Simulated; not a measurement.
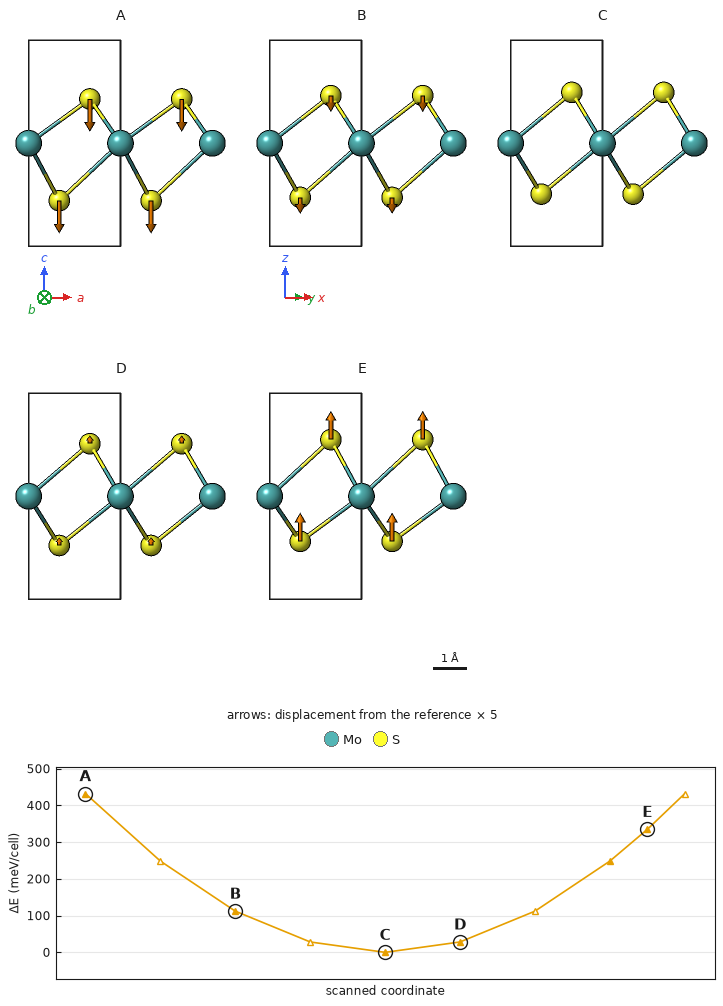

Frames of a one-coordinate scan of a crystal of MoS₂ (P-3m1). Hollow markers are points alike by symmetry, not computed again. Style: ball-and-stick. Shown: the cell of the calculation, repeated 2 × 2 × 1 with one cell outlined, along the b axis. Orange arrows: displacements from the reference.

Level of theory: DFT r2SCAN, scalar-relativistic, plane waves, PAW. Settings: plane-wave cutoff 500 eV; k-point mesh 18 × 18 × 8; occupations gaussian; smearing width 0.15 eV; no spin polarisation. Energies (free energies at the smearing named) are counted from the relaxed crystal.

> Which coordinate changes from frame to frame?

The whole S sublattice is shifted rigidly, along Cartesian [0 0 1], all else fixed. In the frames the displacement is −0.20 Å (A), −0.10 Å (B), 0.00 Å (C), 0.05 Å (D), 0.175 Å (E). The lowest computed point lies at the displacement 0.00 Å (0 meV/cell). The end points stand at 432 meV/cell (−0.20 Å) and 432 meV/cell (0.20 Å). A fit over the points gives a curvature at zero of about 22 eV/Å² per cell. The well is symmetric. At the highest point the shortest interatomic distance is 2.30 Å, against 2.42 Å in the reference. The distortion takes the space group from P-3m1 to P3m1.

Limits of the set-up: without a dispersion correction the spacing of layers or molecules that only dispersion holds together is unreliable.

Run times: 6 of the runs behind this (r2SCAN single point; inputs of 3 atoms) needed 72 s to 2.1 min of wall time each (median 89 s), on one thread of Intel Xeon at 2.5 GHz (Skylake/Cascade Lake). Launch command: `dft run input.yaml --threads 1 --pin off --max-ram 2560MiB --backend cpu --events-out ev --progress --plain --runs-dir out`. The hosts were shared with other jobs. The program was a development build.
